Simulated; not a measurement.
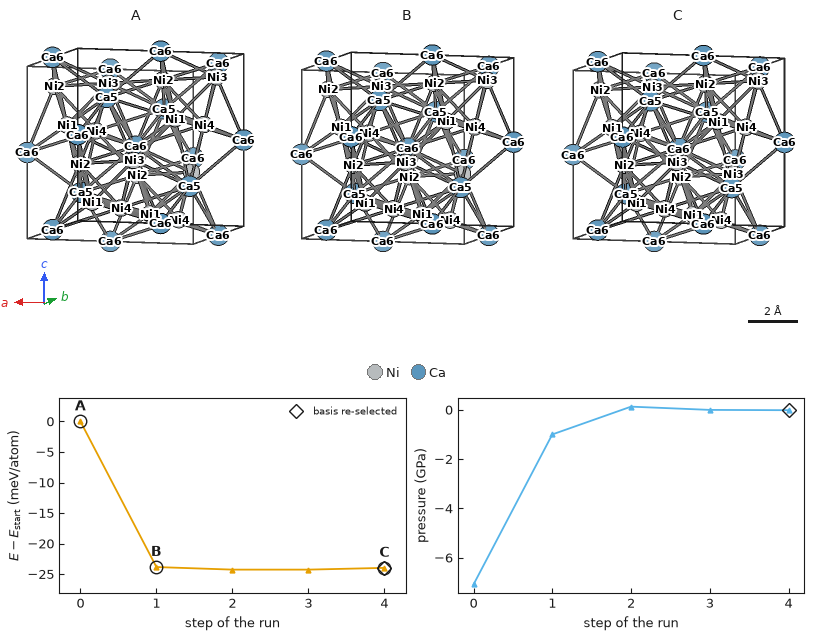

Frames of a relaxation of crystalline CaNi₂ (set up in Fd-3m), marked on the history of the run. The picture is a ball-and-stick view of the conventional cell (4 times the calculation's cell), seen from a free direction. Lengths and directions refer to the drawn axes.

The run lets cell and atoms move.

Theory: Kohn-Sham DFT of a periodic cell, LDA, built-in PAW.

The input:
```yaml
crystal:
  lattice:
    - [0.0, 3.5626648874, 3.5626648874]
    - [3.5626648874, 0.0, 3.5626648874]
    - [3.5626648874, 3.5626648874, 0.0]
  atoms:
    - { symbol: Ni, position: [0.125, 0.125, 0.625], spin: 1.0 }
    - { symbol: Ni, position: [0.125, 0.625, 0.125], spin: 1.0 }
    - { symbol: Ni, position: [0.625, 0.125, 0.125], spin: 1.0 }
    - { symbol: Ni, position: [0.125, 0.125, 0.125], spin: 1.0 }
    - { symbol: Ca, position: [0.75, 0.75, 0.75] }
    - { symbol: Ca, position: [0.5, 0.5, 0.5] }
hamiltonian:
  xc: lda
  pseudopotentials: { kind: paw }
magnetization:
  spin_polarized: true
kpoints:
  mp_grid: { grid: [7, 7, 7] }
scf:
  occupations: { method: fermi_dirac, width: 0.05 }
output:
  forces: true
  stress: true
relax:
  f_tol: 0.01
  max_steps: 40
  cell: { stress_tol: 0.05 }
```

Command:
```bash
dft run input.yaml --threads 2 --pin off --max-ram 5632MiB --backend cpu --events-out ev --progress --plain --runs-dir out
```

Question: What happens along the run?

Answer: The atoms keep their places relative to the cell (all moves are under 0.005 Å). Cell: a = b = c 7.125 → 6.962 Å (−2.3 %). Volume −6.7 %. Among the contacts that change: Ca5–Ca6 3.085 → 3.014 Å, Ni1–Ca5 2.954 → 2.886 Å, Ni1–Ni2 2.519 → 2.461 Å. The space group stays Fd-3m (No. 227). After 3 accepted moves (4 points after the start) the energy has fallen by 24.0 meV per atom. All forces vanish by symmetry, so only the cell relaxes. Pressure: −7.08 GPa at the start and −0.01 GPa at the end. The SCF was repeated once at an unchanged geometry on a basis and grid sized afresh for the cell, which shifted the energy by 0.3 meV per atom at most. The program noted that the starting moments weren't kept. Cost: 78 s on 2 threads of Intel(R) Xeon(R) Processor @ 2.50GHz (Skylake/Cascade Lake), on a shared host, peak memory 0.52 GiB. Energy changes below include the shifts from bases selected anew. From step 0 to 1: volume −5.9 %, energy −23.8 meV per atom. From step 1 to 4: volume −0.9 %, energy −0.1 meV per atom.

```csv
step,"E − E(0), meV/atom","pressure, GPa","volume, Å³/atom",note
0,0.00,-7.08,15.073,
1,-23.83,-1.00,14.178,
2,-24.26,0.13,14.042,
3,-24.26,0.00,14.057,
4,-23.97,-0.01,14.057,"same geometry, new basis"
```
